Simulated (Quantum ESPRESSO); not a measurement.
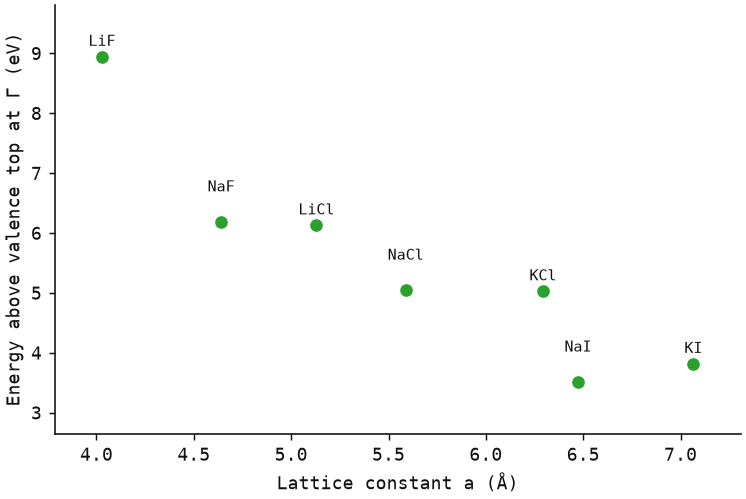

Lowest conduction level at Γ, counted from the valence-band top at Γ, for seven rocksalt crystals against the lattice constant, each in its database cell. All by Quantum ESPRESSO with PBEsol, without spin-orbit coupling, no moments; potentials: PseudoDojo 0.4.1 SR PBEsol standard.

Does the value at Γ follow the lattice constant?

Loosely: it tends to fall by about 1.6 eV per Å (correlation −0.92). More than one element changes from compound to compound, so size isn't the only cause. The lowest value is 3.51 eV (NaI) and the highest 8.94 eV (LiF).

```csv
compound,a (Å),k mesh,Γ (eV)
LiF,4.028,11×11×11,8.94
NaF,4.640,10×10×10,6.18
LiCl,5.130,9×9×9,6.13
NaCl,5.588,8×8×8,5.04
KCl,6.293,7×7×7,5.03
NaI,6.473,7×7×7,3.51
KI,7.066,7×7×7,3.82
```

LDA, GGA and most meta-GGA functionals understate gaps. NaI and KI: spin-orbit coupling is left out, which matters for I. NaCl: the cell is a database's computed one. The cells aren't all at rest for this functional, so they lie at different pressures.

Timing: 7 timed runs behind this (PBEsol band structure; inputs of 2 atoms) took 12 s to 1.7 min of wall time each (median 51 s), on one thread of various Arm Neoverse and Intel Xeon processors. The hosts were shared, so the times are rough. The version of Quantum ESPRESSO was 7.5.
